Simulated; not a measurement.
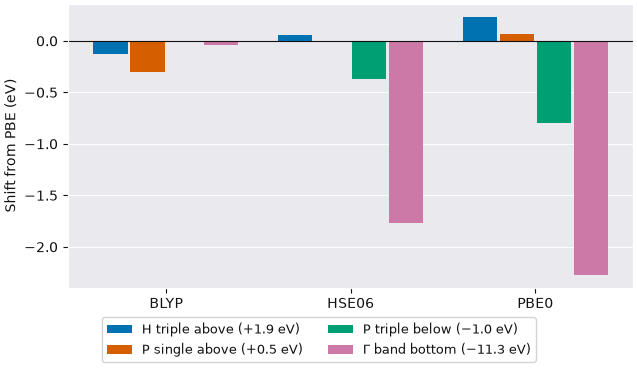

Levels near the Fermi level of bcc Al, space group Im-3m (No. 229), 1 atom in the primitive cell (cubic a = 3.182 Å), a metal, by four methods on one cell, as shifts from PBE. Each level is counted from the Fermi level of its run and named by k point, degeneracy (spin aside) and side; the legend gives its PBE energy; the band bottom is the lowest valence level above the core-like shells. The cell is at 4 GPa in PBE.

Which method departs most from PBE, and how?

Answer. PBE0: it moves H triple above by +0.23 eV, P single above by +0.07 eV, P triple below by −0.80 eV and Γ band bottom by −2.27 eV. Exact exchange pushes filled levels down from the Fermi level and so widens the occupied bands.

How does the occupied bandwidth compare?

Answer. The Fermi level lies 11.31 eV (BLYP), 11.27 eV (PBE), 13.04 eV (HSE06) and 13.54 eV (PBE0) above the band bottom.

```
method  H triple above (eV)  P single above (eV)  P triple below (eV)  Γ band bottom (eV)
  BLYP                 1.80                 0.24                −1.01              −11.31
   PBE                 1.93                 0.54                −1.01              −11.27
 HSE06                 1.99                 0.54                −1.38              −13.04
  PBE0                 2.16                 0.61                −1.80              −13.54
```

Settings. BLYP: BLYP with D3(BJ)-ATM dispersion, built-in PAW, 12×12×12 k mesh, 420 eV cutoff, tetrahedron occupations. PBE: built-in PAW, 12×12×12 k mesh, 420 eV cutoff, Fermi-Dirac smearing of 0.05 eV. HSE06: built-in PAW, 8×8×8 k mesh, 420 eV cutoff, Fermi-Dirac smearing of 0.05 eV. PBE0: built-in PAW, 8×8×8 k mesh, 420 eV cutoff, Fermi-Dirac smearing of 0.05 eV. No run carries moments or holds spin-orbit coupling.

This isn't the form of Al at room conditions, which is fcc. BLYP, HSE06 and PBE0: the PAW data sets were made with another functional. HSE06 and PBE0: the k mesh is thin for exact exchange. PBE0: unscreened exact exchange wrongly thins out the states at the Fermi level of a metal. The meshes or smearings differ, which moves the Fermi levels by some hundredths of an eV or more.

Timing: 4 timed runs behind this took 0.89 to 14 s of wall time each, on 1 to 2 threads of various AMD EPYC, Arm Neoverse and Intel Xeon processors, plus one NVIDIA H100 GPU for 2 of the runs. For example: PBE single point, 0.89 s on one thread; PBE0 single point, 12 s on one NVIDIA H100 GPU, with 2 threads; HSE06 single point, 14 s on one NVIDIA H100 GPU, with 2 threads. Each time covers all that its run computed. The hosts were shared, so the times are rough. The program was a development build.
